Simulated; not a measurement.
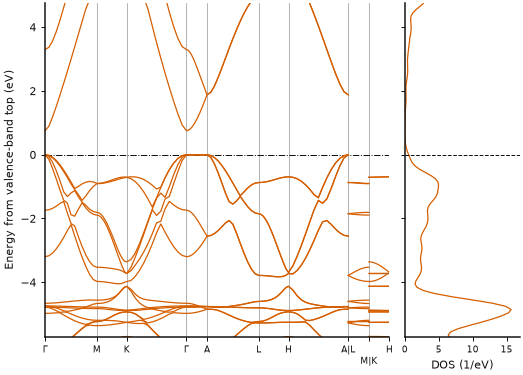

Band structure and density of states. Energies are counted from the top of the valence band. The DOS curve is built from the levels of the k mesh with Gaussians 0.55 eV wide, which also blur the band edges; ripples of that width can come from the mesh.

Which of these calculations gave it?
A. Nb2CAs, space group P6_3/mmc (No. 194), 8 atoms in the cell (a = 3.357 Å, c = 11.932 Å (hexagonal axes)); PBEsol
B. ZnO, space group P6_3/mmc, 4 atoms in the cell (a = 3.288 Å, c = 7.130 Å (hexagonal axes)); PBEsol
C. rocksalt TaC, space group Fm-3m, 2 atoms in the primitive cell (cubic a = 4.446 Å); HSE03
D. zincblende BeSe, space group F-43m, 2 atoms in the primitive cell (cubic a = 5.070 Å); PBEsol

B. A semiconductor. The gap along this path is 0.75 eV and direct: both edges lie at Γ. At A the top valence band lies only 0.01 eV lower. Two bands meet at the valence-band top at Γ: it is doubly degenerate (spin aside). The next level lies only 0.01 eV lower. The direct gaps are 1.88 eV at A and 0.75 eV at Γ. A hexagonal (primitive) lattice: the path Γ–M–K–Γ–A–L–H–A|L–M|K–H runs through the special points of its Brillouin zone.

Method: PBEsol, built-in PAW, no spin polarisation, no spin-orbit coupling, 9×9×4 k mesh, 420 eV cutoff.

The PAW data sets were made with another functional. LDA, GGA and most meta-GGA functionals understate gaps. The cell is at −4 GPa in this functional. The usual form of ZnO is wurtzite.

Wall time of the runs: PBEsol band structure (3 runs, 2 to 8 atoms), 2 to 48 s each on 1 to 4 threads; HSE03 band structure (2 atoms), 55 s on 2 threads. They ran on Arm Neoverse V2 or Intel Xeon at 2.3 GHz. Launch command of the longest: `dft run input.yaml --threads 2 --pin off --max-ram 5632MiB --backend cpu --events-out ev --progress --plain --runs-dir out`. Each time covers all that its run computed. The hosts were shared with other jobs. The program was a development build.
